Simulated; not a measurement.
Here is a crystal structure:

```xyz
12
Lattice="3.7850 0.0000 0.0000 -1.8925 3.2779 0.0000 0.0000 0.0000 19.1372" Properties=species:S:1:pos:R:3 pbc="T T T"
Li    0.0000    0.0000    0.0000
Sc    1.8925    1.0926   15.9477
S     0.0000    0.0000   14.4852
S     0.0000    2.1853   17.4101
Li    1.8925    1.0926    6.3791
Sc    0.0000    2.1853    3.1895
S     1.8925    1.0926    1.7271
S     0.0000    0.0000    4.6520
Li    0.0000    2.1853   12.7581
Sc    1.8925    3.2779    9.5686
S     0.0000    2.1853    8.1061
S     1.8925    1.0926   11.0311
```

**Interpret the file: composition, symmetry and coordination.**

Its composition is LiScS2. The lattice is rhombohedral (trigonal R) and the space group R-3m (No. 166). Prototype: α-NaFeO₂ type. One cell contains 3 Li, 3 Sc, 6 S, 12 atoms in all. The coordination shell of Li holds six S in an octahedral arrangement at 2.79 Å. The Sc atoms are each bonded to six S in an octahedral arrangement at 2.63 Å. The neighbours of S are three Sc and three Li in an octahedral arrangement (2.63 Å to Sc, 2.79 Å to Li). With all bonds counted the structure is a three-dimensional framework. Leaving out the bonds to Li, what remains is ScS2 layers parallel to (001).

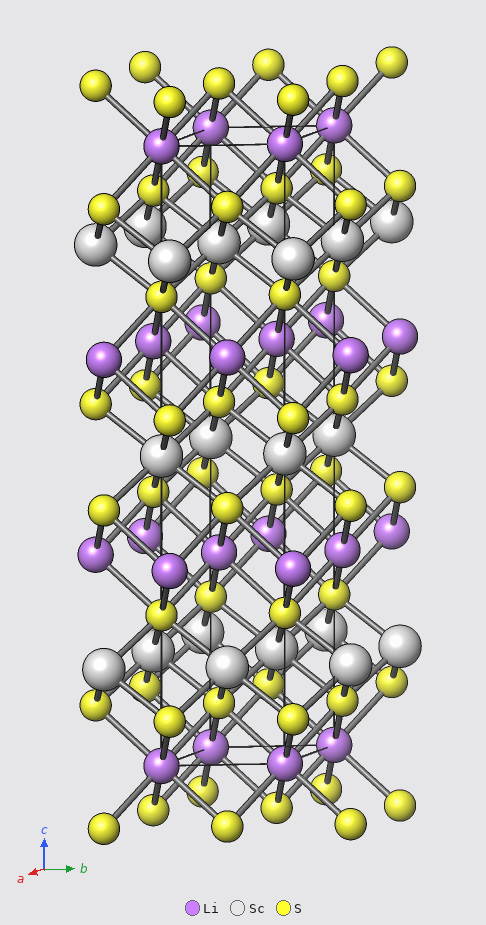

The figure gives a ball-and-stick picture of the atoms, viewed slightly off an axis. Thin lines show the conventional unit cell, with boundary atoms drawn in all their periodic places. Atoms just outside the outline that bond to atoms inside are added.

The initial geometry was a structure listed in the Materials Project. It was relaxed at fixed volume with the program, DFT PBE, scalar-relativistic, plane waves, PAW.

At this level of theory the cell isn't at rest (stretched, at -4 GPa), so its distances can differ from those at equilibrium, the more so the softer the solid.

Time and hardware: the PBE fixed-volume relaxation behind this (4 atoms in its input) took 18 s on one thread of Intel Xeon 6975P-C (Granite Rapids). Launch command: `dft run input.yaml --threads 1 --pin off --max-ram 2560MiB --backend cpu --events-out ev --progress --plain --runs-dir out`. The host was shared with other jobs. The program was a development build.
